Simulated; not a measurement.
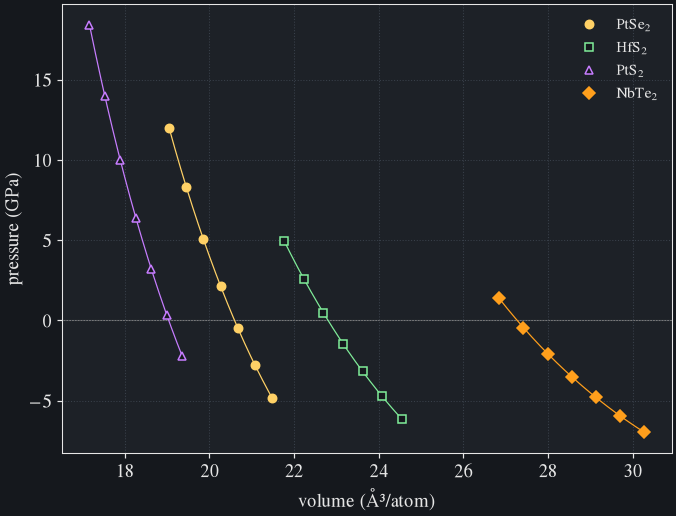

Method: all-electron LAPW DFT, no spin polarisation; energies at scaled volumes of the given cell, shape and fractions fixed, counted from the fit's minimum, third-order Birch-Murnaghan fit. Level: PBEsol.

occupations Fermi–Dirac; smearing width 0.05 eV; potentials all electron LAPW, scalar relativistic.

Figure. Pressure against volume, with one curve for each compound, for HfS₂, NbTe₂, PtS₂ and PtSe₂ (all in space group P-3m1 (No. 164)).

Settings that differ: PtSe2: k mesh 8×8×5; HfS2: k mesh 8×8×5; PtS2: k mesh 9×9×5; NbTe2: k mesh 8×8×4.

The fitted equilibrium volumes, smallest first, are PtS₂ 19.038, PtSe₂ 20.594, HfS₂ 22.805, NbTe₂ 27.273 Å³/atom. The fitted bulk moduli, smallest first, are NbTe₂ 84.0, HfS₂ 96.8, PtSe₂ 127.0, PtS₂ 139.0 GPa. For PtSe₂, the pressure falls from 11.98 GPa at volume 19.05 Å³/atom to −4.82 GPa at 21.48 Å³/atom, and changes sign near 20.60 Å³/atom. For HfS₂, the pressure falls from 4.95 GPa at volume 21.77 Å³/atom to −6.14 GPa at 24.55 Å³/atom, and changes sign near 22.81 Å³/atom. For PtS₂, the pressure falls from 18.42 GPa at volume 17.17 Å³/atom to −2.21 GPa at 19.36 Å³/atom, and changes sign near 19.04 Å³/atom.

Note: spin-orbit coupling left out, heavy elements (PtSe2, PtS2); the atomic fractions, and in a volume scan the shape, are frozen while scaling, which makes layered, chain and framework solids too stiff.

Time and hardware: 4 timed runs behind this (PBEsol equation of state; inputs of 3 atoms) took 27 s to 2 min of wall time each, on 2 threads of various AMD EPYC, Arm Neoverse and Intel Xeon processors. The hosts were shared with other jobs. The program was a development build.
